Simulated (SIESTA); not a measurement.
System: Ga, space group P2_1/m (No. 11).

Structure:
```
CELL_PARAMETERS angstrom
2.77842 0.00000 0.00000
0.00000 3.28161 0.00000
-1.34343 0.00000 3.99027
ATOMIC_POSITIONS crystal
Ga 0.13460 0.75000 0.77017
Ga 0.86540 0.25000 0.22983
```

Computed with SIESTA 5.4.2: DFT in numerical atomic orbitals with pseudopotentials, no spin polarisation; energies at scaled volumes of the given cell, shape and fractions fixed, counted from the fit's minimum, third-order Birch-Murnaghan fit. Level: PBEsol.

- k mesh: 10×8×7
- occupations: Fermi–Dirac
- smearing width: 0.05 eV
- potentials: PseudoDojo 0.4 standard, converted to PSML, two zetas on semicore shells
- program settings: basis DZP, mesh cutoff 800 Ry

Predict the energy against volume. The volume takes the values 17.10, 17.46, 17.83, 18.19, 18.55, 18.92, 19.28 Å³/atom.

A third-order Birch–Murnaghan fit gives V0 = 17.78 Å³/atom, B0 = 62.4 GPa. The energy is 5.61 meV/atom at volume 17.10 Å³/atom and 19.98 meV/atom at 19.28 Å³/atom; the lowest computed point is at volume 17.83 Å³/atom (−0.01 meV/atom), and no other minimum shows.

```tsv
volume (Å³/atom)	energy (meV/atom)
17.10	5.61
17.46	1.09
17.83	-0.01
18.19	1.84
18.55	5.94
18.92	11.94
19.28	19.98
```

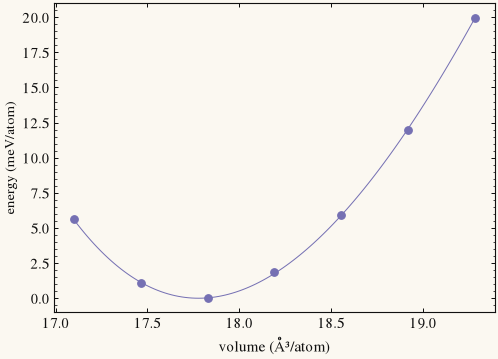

Limits of the calculation: mulliken charges mean little with such far-reaching orbitals; the atomic fractions, and in a volume scan the shape, are frozen while scaling, which makes layered, chain and framework solids too stiff.

The PBEsol equation of state behind this (2 atoms in its input) took 16 min of wall time on one thread of Arm Neoverse V2. The host was shared with other jobs, which can slow a run.
